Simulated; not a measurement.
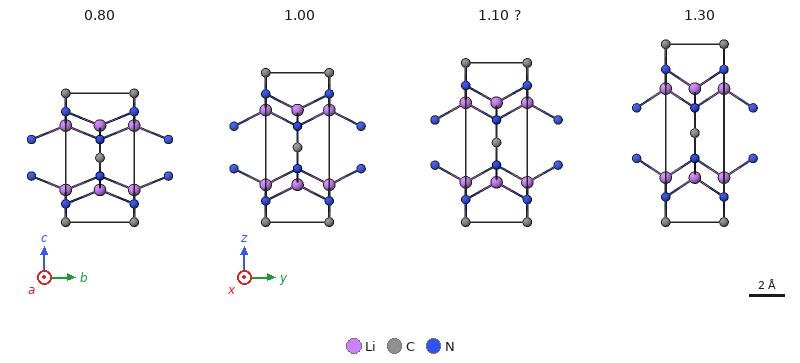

Energy scan for crystalline Li$_{2}$CN$_{2}$ (I4/mmm), in which the ratio of the cell's length along z to its lengths across, counted as 1 for the reference, is changed at fixed volume (a c/a path), with the atoms kept at their fractional coordinates. x, y and z are the Cartesian axes of the input. Style: ball-and-stick. Shown: the conventional cell (2 times the calculation's cell), along the a axis. Lengths and directions refer to the drawn axes.

All numbers below come from DFT LDA, scalar-relativistic, plane waves, PAW. Settings: plane-wave cutoff 420 eV; k-point mesh 10 × 10 × 10; occupations gaussian; smearing width 0.05 eV; no spin polarisation. Energies (free energies at the smearing named) are counted from the cell as listed in its source, which wasn't relaxed.

| axial ratio over its reference value | E − E(ref) (meV/atom) |
| --- | --- |
| 0.80 | 764 |
| 0.85 | 385 |
| 0.92 | 95 |
| 0.96 | 22 |
| 1.00 | 0 |
| 1.05 | 28 |
| 1.10 | ? |
| 1.20 | 353 |
| 1.30 | 681 |

Question: Estimate the missing energy from the other rows, and compare with the calculation.

Answer: A straight line between the two neighbours gives 136 meV/atom. A cubic through the four nearest rows (1.00, 1.05, 1.20, 1.30) gives, with Lagrange weights, (−0.3333)(0) + (1.0667)(28) + (0.3333)(353) + (−0.0667)(681) = 102 meV/atom. The calculation gives 104 meV/atom, so the cubic is 2 meV/atom too low and the straight line 32 meV/atom too high, as the curve bends upwards here.

The whole profile:

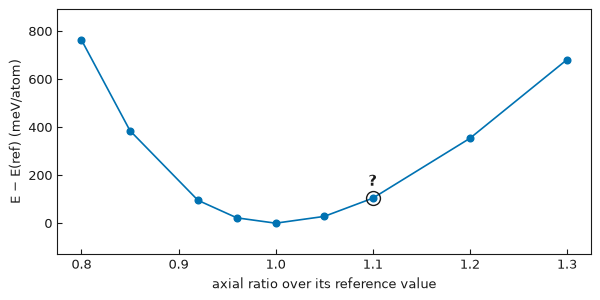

Timing: 9 of the runs behind this (LDA single point; inputs of 5 atoms) took 2.7 to 3.5 s of wall time each (median 3 s), on one thread (processor not recorded). The program was a development build.
